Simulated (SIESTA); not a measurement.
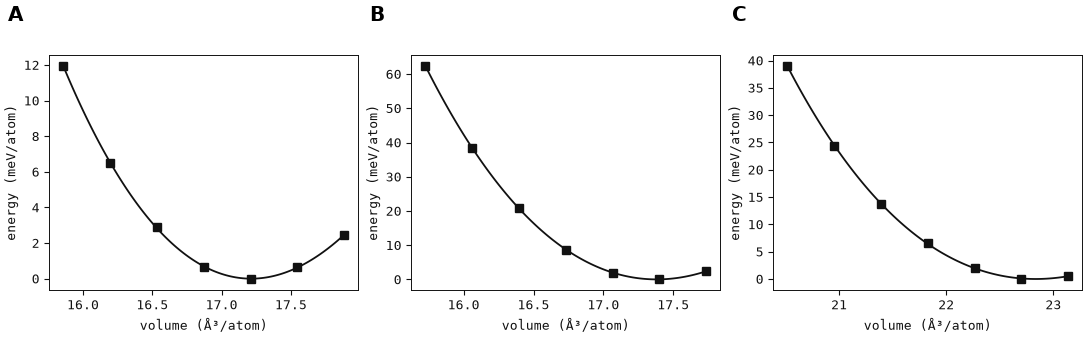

Each panel shows the energy against volume for one of these solids: Cd, Fm-3m (No. 225); LiCl, Fm-3m (No. 225); Ti, Fm-3m (No. 225).

Method: DFT in numerical atomic orbitals with pseudopotentials, no spin polarisation; energies at scaled volumes of the given cell, shape and fractions fixed, counted from the fit's minimum, third-order Birch-Murnaghan fit (SIESTA 5.4.2). Level: PBE.

Q: Match the panels to the solids.

A: A is LiCl (energy from −0.04 meV/atom to 11.94 meV/atom, V0 17.21 Å³/atom, B0 31.9 GPa); B is Ti (energy from 0.09 meV/atom to 62.33 meV/atom, V0 17.38 Å³/atom, B0 109 GPa); C is Cd (energy from −0.07 meV/atom to 38.99 meV/atom, V0 22.83 Å³/atom, B0 42.1 GPa).

For LiCl, limits of the calculation: mulliken charges of long orbitals.

Run times: 3 timed runs behind this (PBE equation of state) needed 1.8 to 5.7 min of wall time each, on one thread of Arm Neoverse V1 or Intel Xeon Platinum 8259CL (Skylake/Cascade Lake). The hosts were shared with other jobs, which can slow a run.
